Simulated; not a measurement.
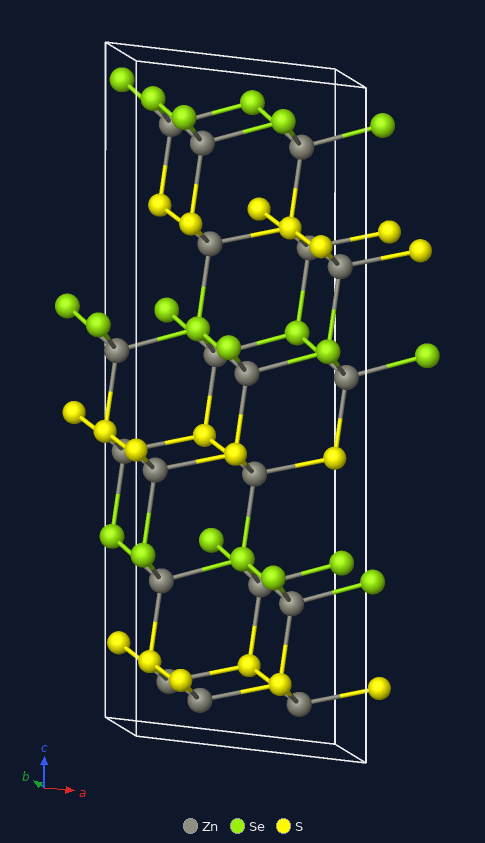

Drawn in the ball-and-stick manner and seen slightly off an axis. The conventional unit cell is drawn as a box. Some atoms of the next cells are drawn as well.

Zn2SeS, space group Cm (No. 8), a = 6.73 Å, b = 3.88 Å, c = 19.26 Å, α = 90.00°, β = 98.37°, γ = 90.00°.

Setup: DFT PBEsol, scalar-relativistic, plane waves, PAW; plane waves up to 420 eV, k-points about 0.23 Å⁻¹ apart, Gaussian smearing of 0.05 eV, no spin polarisation.

Is it conducting or gapped at this level?

A semiconductor at this level, with a gap of 0.72 eV on the k-mesh (the true edges may lie between mesh points, so the gap can be somewhat smaller).

Which way would the volume go on relaxing?

The computed pressure is -0.1 GPa, close to zero. The stress isn't hydrostatic: its largest component is 1.1 GPa in size.

The model was built from a structure listed in the Materials Project. The cell was then strained or its atoms displaced on purpose. A calculation with the program used it as input.

The PBEsol single point behind this (12 atoms in its input) needed 48 s (wall time) on 2 threads of AMD EPYC 7B13 (Zen 3), with a peak memory of 0.99 GiB. The host was shared with other jobs. The program was a development build.
